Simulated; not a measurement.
System: GeMo₃, space group Pm-3n (No. 223).

Starting cell:
```
CELL_PARAMETERS angstrom
4.95905 0.00000 0.00000
0.00000 4.95905 0.00000
0.00000 0.00000 4.95905
ATOMIC_POSITIONS crystal
Ge 0.00000 0.00000 0.00000
Ge 0.50000 0.50000 0.50000
Mo 0.25000 0.00000 0.50000
Mo 0.75000 0.00000 0.50000
Mo 0.00000 0.50000 0.25000
Mo 0.00000 0.50000 0.75000
Mo 0.50000 0.75000 0.00000
Mo 0.50000 0.25000 0.00000
```

Computed with an electronic-structure code: third-order Birch-Murnaghan fit to density functional energies at scaled volumes of the given relaxed cell, shape and atoms relaxed at each volume (as far as symmetry leaves them free); energies count from the fitted minimum; plane waves with PAW datasets, Γ-centred k mesh. Level: PBE, no spin polarisation.

- wave cutoff: 420 eV
- k mesh: 8×8×8
- occupations: Gaussian
- smearing width: 0.1 eV

Predict the energy above the minimum and pressure against volume. The volume takes the values 13.415, 13.872, 14.330, 14.787, 15.244, 15.702, 16.159, 16.769 Å³/atom.

A third-order Birch–Murnaghan fit gives V0 = 15.24 Å³/atom, B0 = 236 GPa and B′ = 4.4. The energy above the minimum is 203.4 meV/atom at volume 13.415 Å³/atom and 94.6 meV/atom at 16.769 Å³/atom; the lowest computed point is at volume 15.244 Å³/atom (0.0 meV/atom), in a single well. The pressure falls from 39.97 GPa at volume 13.415 Å³/atom to −18.20 GPa at 16.769 Å³/atom, and changes sign near 15.24 Å³/atom. The solid is metallic at every point.

| volume (Å³/atom) | energy above the minimum (meV/atom) | pressure (GPa) |
| --- | --- | --- |
| 13.415 | 203.4 | 39.97 |
| 13.872 | 107.8 | 27.42 |
| 14.330 | 45.2 | 16.76 |
| 14.787 | 10.6 | 7.70 |
| 15.244 | 0.0 | 0.00 |
| 15.702 | 9.6 | −6.54 |
| 16.159 | 36.5 | −12.09 |
| 16.769 | 94.6 | −18.20 |

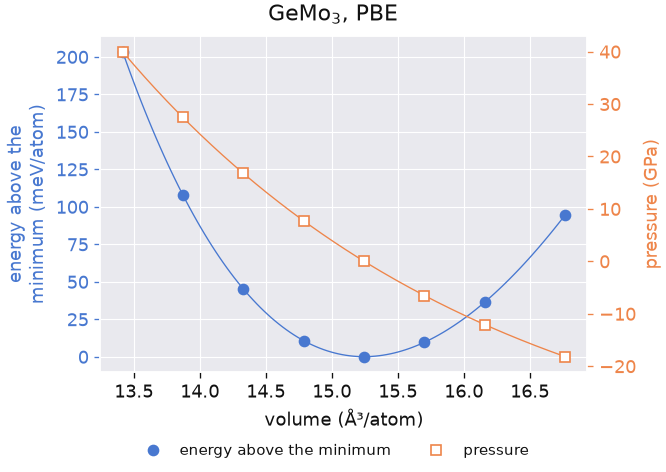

Wall time of the runs with 8 atoms in the input, where recorded: PBE single point (7 runs), 11 to 22 s each; PBE cell relaxation, 1.9 min. They ran on one thread of Intel Xeon Platinum 8259CL (Skylake/Cascade Lake). Launch command: `dft run input.yaml --threads 1 --pin off --max-ram 2560MiB --backend cpu --events-out ev --progress --plain --runs-dir out`. Each time covers all that its run computed. The hosts were shared with other jobs. The program was a development build.
